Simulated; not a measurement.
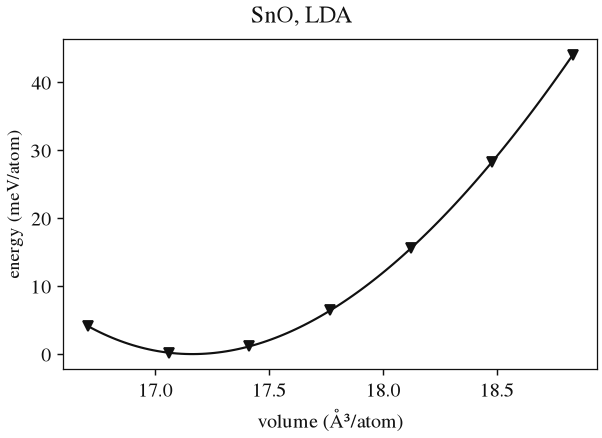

Plotted: energy against volume for SnO, space group P4/nmm (No. 129).

Starting cell:
```cif
data_structure
_symmetry_space_group_name_H-M 'P 1'
_symmetry_Int_Tables_number 1
_cell_length_a 3.8137
_cell_length_b 3.8137
_cell_length_c 4.8869
_cell_angle_alpha 90.000
_cell_angle_beta 90.000
_cell_angle_gamma 90.000
_cell_volume 71.08
loop_
_atom_site_label
_atom_site_type_symbol
_atom_site_fract_x
_atom_site_fract_y
_atom_site_fract_z
_atom_site_occupancy
Sn1 Sn 0.50000 0.00000 0.76463 1
Sn2 Sn 0.00000 0.50000 0.23537 1
O1 O 0.00000 0.00000 0.00000 1
O2 O 0.50000 0.50000 0.00000 1
```

Computed with an electronic-structure code: plane-wave DFT, no spin polarisation; energies at scaled volumes of the given cell, shape and fractions fixed, counted from the fit's minimum, third-order Birch-Murnaghan fit. Level: LDA.

k mesh 7×7×6; occupations Fermi–Dirac; smearing width 0.05 eV; potentials built-in PAW; wave cutoff 420 eV; density cutoff 1680 eV.

This calculation gives: equilibrium volume 17.16 Å³/atom and bulk modulus 102 GPa.

Now the level changes from LDA to r2SCAN. The second calculation uses wave cutoff 500.0 eV. What happens?

The equilibrium volume rises from 17.16 to 17.69 Å³/atom (+3.1 %) and the bulk modulus falls from 102 to 98 GPa (−3.9 %).

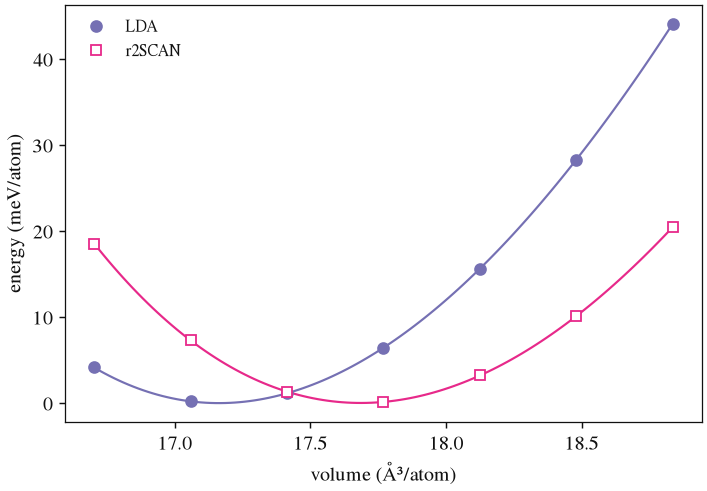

The two results together.

For both, limits of the calculation: shape and atomic fractions are frozen while scaling, which makes layered, chain and framework solids too stiff.

V0 and the bulk modulus come from third-order Birch–Murnaghan fits.

Wall time of the runs with 4 atoms in the input: LDA single point (7 runs), 1.8 to 2.8 s each; r2SCAN single point (7 runs), 5 to 6.2 s each; LDA equation of state, 17 s; r2SCAN equation of state, 39 s. They ran on 2 threads of Arm Neoverse V2. The times give a sense of scale, and aren't a controlled comparison. The hosts were shared with other jobs. The program was a development build.
